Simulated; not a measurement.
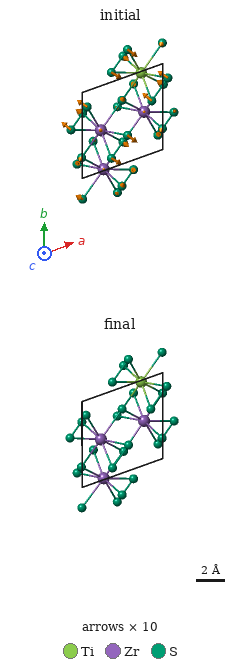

The structure of crystalline Zr3TiS12 (set up in Cm) before (top) and after (bottom) a relaxation, at one scale. The orange arrows give the displacements, magnified 10 times.

A ball-and-stick model of the cell of the calculation, seen along the c axis.

Case: 1 of 4 Zr sites taken by Ti, cell and atoms relaxed.

Method: DFT r2SCAN, scalar-relativistic, plane waves, PAW.

Input
```yaml
crystal:
  lattice:
    - [-5.147877693, 3.5910496067, 0.0024311891]
    - [-5.147877693, -3.5910496067, 0.0024311891]
    - [-1.1854800475, 0.0, 9.1193907767]
  atoms:
    - { symbol: Ti, position: [0.7326739355, 0.9826739355, 0.6502176259] }
    - { symbol: Zr, position: [0.2326739355, 0.4826739355, 0.6502176259] }
    - { symbol: Zr, position: [0.2673260645, 0.0173260645, 0.3497823741] }
    - { symbol: Zr, position: [0.7673260645, 0.5173260645, 0.3497823741] }
    - { symbol: S, position: [0.4374060642, 0.6874060642, 0.1791851346] }
    - { symbol: S, position: [0.9374060642, 0.1874060642, 0.1791851346] }
    - { symbol: S, position: [0.5625939358, 0.3125939358, 0.8208148654] }
    - { symbol: S, position: [0.0625939358, 0.8125939358, 0.8208148654] }
    - { symbol: S, position: [0.5060161863, 0.2560161863, 0.4482751152] }
    - { symbol: S, position: [0.0060161863, 0.7560161863, 0.4482751152] }
    - { symbol: S, position: [0.4939838137, 0.7439838137, 0.5517248848] }
    - { symbol: S, position: [0.9939838137, 0.2439838137, 0.5517248848] }
    - { symbol: S, position: [0.3627311544, 0.1127311544, 0.8201308703] }
    - { symbol: S, position: [0.8627311544, 0.6127311544, 0.8201308703] }
    - { symbol: S, position: [0.6372688456, 0.8872688456, 0.1798691297] }
    - { symbol: S, position: [0.1372688456, 0.3872688456, 0.1798691297] }
basis:
  ecutwfc: 500
kpoints:
  mp_grid: { grid: [6, 6, 4] }
hamiltonian:
  xc: r2scan
scf:
  occupations: { method: gaussian, width: 0.01 }
output:
  forces: true
  stress: true
  eigenvalues: true
relax:
  adjacent_minimum: "off"
  f_tol: 0.015
  max_steps: 60
  cell: { stress_tol: 0.15 }
```

Run as
```bash
dft run input.yaml --threads 2 --pin off --max-ram 5120MiB --backend cpu --events-out ev --progress --plain --runs-dir out
```

Summarise the run.

The run was cut off at its time limit before it had confirmed the relaxation, so the last structure need not be the relaxed one. Over 2 accepted moves (3 points after the start) the energy falls by 0.210 eV per cell of the calculation. Largest force component: 0.65 eV/Å at the start, 0.053 eV/Å at the end. The pressure goes from 0.57 to −0.03 GPa. The line search rejected the trial step at point 1 of the run, counted from 0. The largest moves relative to the cell, 0.094 Å, are those of S7, S8, S13 and S14. S8 goes roughly along [−3 3 −1]. By element the largest moves are S 0.094 Å, Zr 0.022 Å, Ti 0.001 Å. The volume changes by +0.1 %, with a = b 6.277 → 6.276 Å (0.0 %), c 9.196 → 9.201 Å (+0.1 %). Some distances before and after: Ti1–S13 2.587 → 2.510 Å, Ti1–S10 2.572 → 2.504 Å, Zr2–S7 2.588 → 2.626 Å, Ti1–S11 2.727 → 2.688 Å. The space group stays Cm (No. 8). Cost: 11 min on 2 threads of Intel(R) Xeon(R) Platinum 8259CL CPU @ 2.50GHz (Skylake/Cascade Lake), on a shared host, peak memory 2 GiB.

Limits of the set-up: layers or molecules are held without a dispersion correction, so any spacing between them is unreliable.
